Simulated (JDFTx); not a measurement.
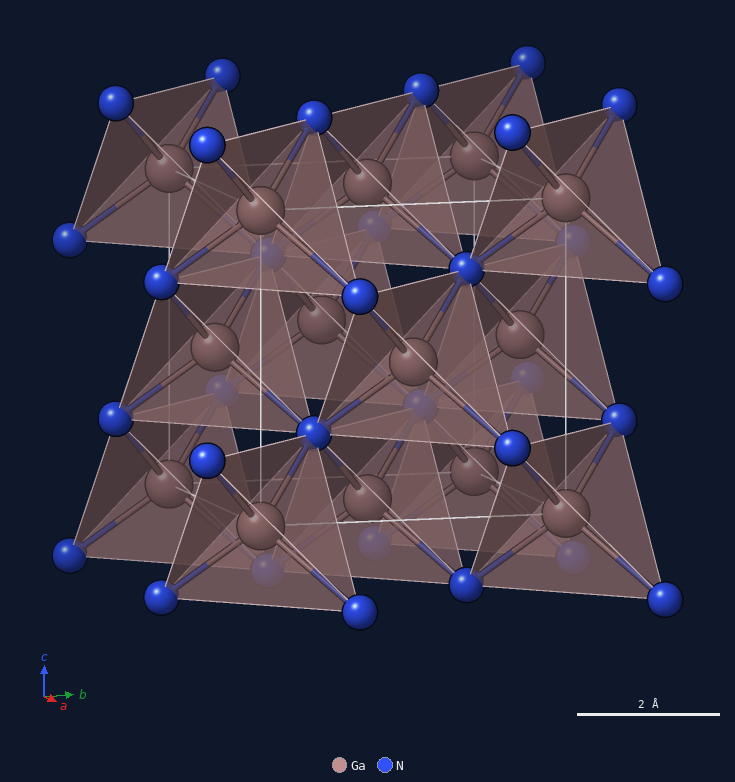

The structure as given in the input (polyhedral view of the cell 4 times as large as that of the calculation, set on its symmetry axes, seen slightly off an axis; polyhedra are completed across the faces of the cell). An atom can appear more than once, as a periodic image.

# Band-structure run of GaN

The run: band-structure run of GaN (F-43m, 2 atoms in the cell). Method and program: Kohn-Sham DFT of a periodic cell, PBEsol, PseudoDojo-SR-PBEsol-0.4.1-standard, no spin polarisation (JDFTx 1.7.0 (patched build)).

The structure derives from a Materials Project entry.

**Log**
```
*************** JDFTx 1.7.0 (patched build) ***************

Input parsed successfully to the following command list (including defaults):
[... the input with its defaults ...]

---------- Initializing the Grid ----------
R =
[            0       4.2585       4.2585  ]
[       4.2585            0       4.2585  ]
[       4.2585       4.2585            0  ]
unit cell volume = 154.454
G =
[  -0.737723   0.737723   0.737723  ]
[   0.737723  -0.737723   0.737723  ]
[   0.737723   0.737723  -0.737723  ]
Minimum fftbox size, Smin = [  52  52  52  ]
Chosen fftbox size, S = [  54  54  54  ]

---------- Initializing tighter grid for wavefunction operations ----------
R =
[            0       4.2585       4.2585  ]
[       4.2585            0       4.2585  ]
[       4.2585       4.2585            0  ]
unit cell volume = 154.454
G =
[  -0.737723   0.737723   0.737723  ]
[   0.737723  -0.737723   0.737723  ]
[   0.737723   0.737723  -0.737723  ]
Minimum fftbox size, Smin = [  36  36  36  ]
Chosen fftbox size, S = [  36  36  36  ]

---------- Exchange Correlation functional ----------
Initalized PBEsol GGA exchange.
Initalized PBEsol GGA correlation.

---------- Setting up pseudopotentials ----------
Width of ionic core gaussian charges (only for fluid interactions / plotting) set to 0

Reading pseudopotential file 'pseudo/Ga.upf':
  'Ga' pseudopotential, 'PBESOL' functional
  Generated using ONCVPSP code by D. R. Hamann
  13 valence electrons, 3 orbitals, 6 projectors, 1001 radial grid points, with lMax = 2
    3D    l: 2   occupation: 10.0   eigenvalue: -0.704192
    4S    l: 0   occupation:  2.0   eigenvalue: -0.329374
    4P    l: 1   occupation:  1.0   eigenvalue: -0.094479
  Core radius for overlap checks: 1.84 bohrs.

Reading pseudopotential file 'pseudo/N.upf':
  'N' pseudopotential, 'PBESOL' functional
  Generated using ONCVPSP code by D. R. Hamann
  5 valence electrons, 2 orbitals, 4 projectors, 1001 radial grid points, with lMax = 1
    2S    l: 0   occupation:  2.0   eigenvalue: -0.678237
    2P    l: 1   occupation:  3.0   eigenvalue: -0.258576
  Core radius for overlap checks: 1.31 bohrs.

Initialized 2 species with 2 total atoms.

Folded 50 k-points by 1x1x1 to 50 k-points.

---------- Setting up k-points, bands, fillings ----------
No reducable k-points.
Computing the number of bands and number of electrons
Calculating initial fillings.
nElectrons:  18.000000   nBands: 15   nStates: 50

----- Setting up reduced wavefunction bases (one per k-point) -----
average nbasis = 2010.080 , ideal nbasis = 2008.018

---------- Setting up ewald sum ----------
Optimum gaussian width for ewald sums = 1.934137 bohr.
Real space sum over 1331 unit cells with max indices [  5  5  5  ]
Reciprocal space sum over 2197 terms with max indices [  6  6  6  ]

---------- Allocating electronic variables ----------
Reading n from file 'run.n' ... done
Initializing wave functions:  linear combination of atomic orbitals
Note: number of bands (15) exceeds available atomic orbitals (13)

----------- Band structure minimization -------------
Minimization will be done independently for each quantum number.

---- Minimization of quantum number:     0  [ +0.0000000 +0.0000000 +0.0000000 ]  0.040000000 ----
BandDavidson: Iter:   0  Eband: +0.228614937867362
BandDavidson: Iter:   1  Eband: +0.212944465950591  dEband: -1.567047e-02
BandDavidson: Iter:   2  Eband: +0.210317697866360  dEband: -2.626768e-03
BandDavidson: Iter:   3  Eband: +0.209427191761574  dEband: -8.905061e-04
[... 658 lines of inner loops ...]
BandDavidson: Iter:   7  Eband: +0.200684347377874  dEband: -2.222550e-06
BandDavidson: Iter:   8  Eband: +0.200683589714604  dEband: -7.576633e-07
BandDavidson: Converged (dEband<1.000000e-06)
	FillingsUpdate:  mu: +0.416760888  nElectrons: 18.000000

Dumping 'bands.eigStats' ...
	eMin: -0.200263 at state 0 ( [ +0.000000 +0.000000 +0.000000 ] spin 0 )
	HOMO: +0.384243 at state 20 ( [ +0.000000 +0.000000 +0.000000 ] spin 0 )
	mu  : +0.416761
	LUMO: +0.446904 at state 0 ( [ +0.000000 +0.000000 +0.000000 ] spin 0 )
	eMax: +1.200245 at state 47 ( [ -0.416667 +0.166667 -0.416667 ] spin 0 )
	HOMO-LUMO gap: +0.062661
	Optical gap  : +0.062661 at state 20 ( [ +0.000000 +0.000000 +0.000000 ] spin 0 )
Done!
```

The run was set up as follows.

**Input file**
```
lattice \
    0.0000000000     4.2584989699     4.2584989699 \
    4.2584989699     0.0000000000     4.2584989699 \
    4.2584989699     4.2584989699     0.0000000000
coords-type Lattice
ion Ga     0.0000000000     0.0000000000     0.0000000000 1
ion N      0.2500000000     0.2500000000     0.2500000000 1

ion-species pseudo/Ga.upf
ion-species pseudo/N.upf
elec-cutoff 42 336
elec-ex-corr gga-PBEsol
elec-smearing Fermi 0.0018374661
elec-n-bands 15
electronic-minimize nIterations 30 energyDiffThreshold 1e-06
davidson-band-ratio 1.3
forces-output-coords Cartesian
include path.kpoints
symmetries none
fix-electron-density run.$VAR

dump-name bands.$VAR
dump End Ecomponents EigStats BandEigs Kpoints Forces
```

**File path.kpoints**
```
kpoint +0.0000000000 +0.0000000000 +0.0000000000 0.020000000000
kpoint +0.0714285714 +0.0000000000 +0.0714285714 0.020000000000
kpoint +0.1428571429 +0.0000000000 +0.1428571429 0.020000000000
kpoint +0.2142857143 +0.0000000000 +0.2142857143 0.020000000000
kpoint +0.2857142857 +0.0000000000 +0.2857142857 0.020000000000
kpoint +0.3571428571 +0.0000000000 +0.3571428571 0.020000000000
kpoint +0.4285714286 +0.0000000000 +0.4285714286 0.020000000000
kpoint +0.5000000000 +0.0000000000 +0.5000000000 0.020000000000
kpoint +0.5000000000 +0.0833333333 +0.5833333333 0.020000000000
kpoint +0.5000000000 +0.1666666667 +0.6666666667 0.020000000000
kpoint +0.5000000000 +0.2500000000 +0.7500000000 0.020000000000
kpoint +0.4375000000 +0.3125000000 +0.7500000000 0.020000000000
kpoint +0.3750000000 +0.3750000000 +0.7500000000 0.020000000000
kpoint +0.3281250000 +0.3281250000 +0.6562500000 0.020000000000
kpoint +0.2812500000 +0.2812500000 +0.5625000000 0.020000000000
kpoint +0.2343750000 +0.2343750000 +0.4687500000 0.020000000000
kpoint +0.1875000000 +0.1875000000 +0.3750000000 0.020000000000
kpoint +0.1406250000 +0.1406250000 +0.2812500000 0.020000000000
kpoint +0.0937500000 +0.0937500000 +0.1875000000 0.020000000000
kpoint +0.0468750000 +0.0468750000 +0.0937500000 0.020000000000
kpoint +0.0000000000 +0.0000000000 +0.0000000000 0.020000000000
kpoint +0.0833333333 +0.0833333333 +0.0833333333 0.020000000000
kpoint +0.1666666667 +0.1666666667 +0.1666666667 0.020000000000
kpoint +0.2500000000 +0.2500000000 +0.2500000000 0.020000000000
kpoint +0.3333333333 +0.3333333333 +0.3333333333 0.020000000000
kpoint +0.4166666667 +0.4166666667 +0.4166666667 0.020000000000
kpoint +0.5000000000 +0.5000000000 +0.5000000000 0.020000000000
kpoint +0.5250000000 +0.4500000000 +0.5250000000 0.020000000000
kpoint +0.5500000000 +0.4000000000 +0.5500000000 0.020000000000
kpoint +0.5750000000 +0.3500000000 +0.5750000000 0.020000000000
kpoint +0.6000000000 +0.3000000000 +0.6000000000 0.020000000000
kpoint +0.6250000000 +0.2500000000 +0.6250000000 0.020000000000
kpoint +0.5625000000 +0.2500000000 +0.6875000000 0.020000000000
kpoint +0.5000000000 +0.2500000000 +0.7500000000 0.020000000000
kpoint +0.5000000000 +0.2916666667 +0.7083333333 0.020000000000
kpoint +0.5000000000 +0.3333333333 +0.6666666667 0.020000000000
kpoint +0.5000000000 +0.3750000000 +0.6250000000 0.020000000000
kpoint +0.5000000000 +0.4166666667 +0.5833333333 0.020000000000
kpoint +0.5000000000 +0.4583333333 +0.5416666667 0.020000000000
kpoint +0.5000000000 +0.5000000000 +0.5000000000 0.020000000000
kpoint +0.4791666667 +0.4791666667 +0.5416666667 0.020000000000
kpoint +0.4583333333 +0.4583333333 +0.5833333333 0.020000000000
kpoint +0.4375000000 +0.4375000000 +0.6250000000 0.020000000000
kpoint +0.4166666667 +0.4166666667 +0.6666666667 0.020000000000
kpoint +0.3958333333 +0.3958333333 +0.7083333333 0.020000000000
kpoint +0.3750000000 +0.3750000000 +0.7500000000 0.020000000000
kpoint +0.6250000000 +0.2500000000 +0.6250000000 0.020000000000
kpoint +0.5833333333 +0.1666666667 +0.5833333333 0.020000000000
kpoint +0.5416666667 +0.0833333333 +0.5416666667 0.020000000000
kpoint +0.5000000000 +0.0000000000 +0.5000000000 0.020000000000
```

Command:
```bash
jdftx -c 1 -i bands.in -o bands.out
```

**Results in brief**

```json
{"quantity": "outcome", "value": "converged"}
{"quantity": "space group (tolerance 0.01 Å)", "value": "F-43m (216)"}
{"quantity": "electrons treated", "value": "18"}
{"quantity": "gap on the band path", "value": "1.71 eV"}
{"quantity": "hardware", "value": "1 thread of Intel Xeon (Sapphire Rapids), 32 GiB of memory available, shared host"}
{"quantity": "wall time", "value": "13 s"}
{"quantity": "peak memory", "value": "0.11 GiB"}
```
